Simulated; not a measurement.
System: NiSb, space group P6_3/mmc (No. 194).

Structure:
```yaml
crystal:
  lattice:
    - [3.92800, 0.00000, 0.00000]
    - [-1.96400, 3.40175, 0.00000]
    - [0.00000, 0.00000, 5.12000]
  atoms:
    - { symbol: Ni, position: [0.00000, 0.00000, 0.00000] }
    - { symbol: Ni, position: [0.00000, 0.00000, 0.50000] }
    - { symbol: Sb, position: [0.33333, 0.66667, 0.25000] }
    - { symbol: Sb, position: [0.66667, 0.33333, 0.75000] }
```

Calculation: volume and cell lengths of one structure relaxed by several density functionals; plane waves with PAW datasets, Γ-centred k mesh. All runs: no spin polarisation.

occupations Gaussian; smearing width 0.1 eV.

The space group named is that of the starting cell.

Predict the volume by functional. The cases: LDA; PBE+D3(BJ); PBE.

LDA gives 16.38 Å³/atom, PBE+D3(BJ) 16.97 Å³/atom and PBE 17.65 Å³/atom.

```csv
functional,volume (Å³/atom)
LDA,16.38
PBE+D3(BJ),16.97
PBE,17.65
```

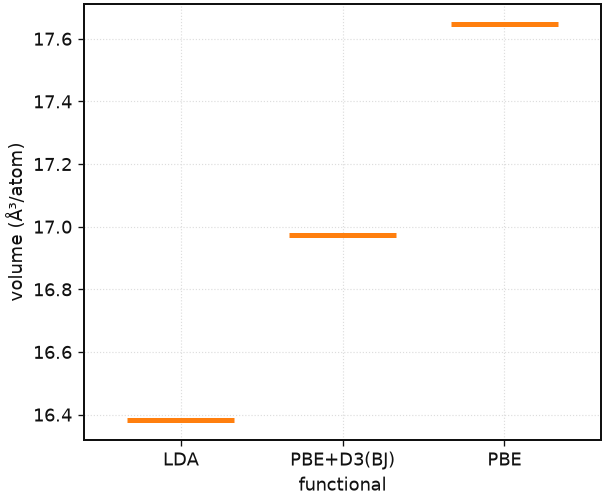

Caveats: no spin polarisation, a magnetic state may lie lower.

Run times: 3 of the runs behind this (inputs of 4 atoms) took 39 to 64 s of wall time each, on one thread of Arm Neoverse V2 or Intel Xeon 6975P-C (Granite Rapids). The hosts were shared with other jobs. The program was a development build.
